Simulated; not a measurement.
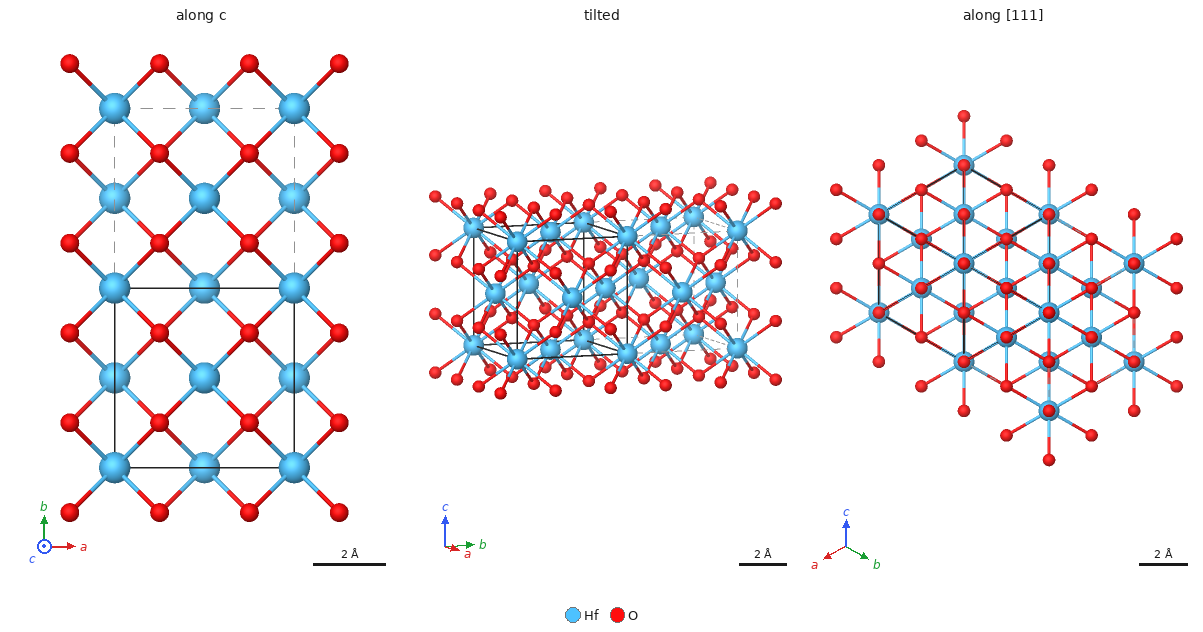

The figure gives a ball-and-stick picture of the atoms, viewed along the c axis, slightly off an axis and along [111]. One conventional unit cell is drawn solid; the view covers 1×2×1 cells. Some neighbours outside the box are added. Cell: a = 5.058 Å, b = 5.058 Å, c = 5.058 Å, α = 90.00°, β = 90.00°, γ = 90.00°.

In words:

The solid is HfO2. The lattice is face-centred cubic and the space group Fm-3m (No. 225). Type of structure: fluorite (CaF₂ type). Atoms per cell: 12 (4 Hf, 8 O). Each Hf atom is coordinated by eight O in a cubic arrangement at about 2.2 Å. O is coordinated by four Hf in a tetrahedral arrangement at about 2.2 Å. Some metal-metal contacts may not be counted. The bonds build a three-dimensional framework.

The structure was taken from a structure as deposited in the Crystallography Open Database. It was relaxed with DFT PBE, scalar-relativistic, plane waves, PAW under a constraint or pressure on the cell, so some stress remains.

At this level of theory the cell isn't at rest (compressed, at 6 GPa), so its distances can differ from those at equilibrium, the more so the softer the solid.

Cost: a run of the PBE cell relaxation behind this (3 atoms in its input) needed 6.8 s on one thread of Intel Xeon Platinum 8488C (Sapphire Rapids), with a peak memory of 0.38 GiB. The command was `dft run input.yaml --threads 1 --pin off --max-ram 3072MiB --backend cpu --events-out ev --progress --plain --runs-dir out`. The host was shared with other jobs. The program was a development build.
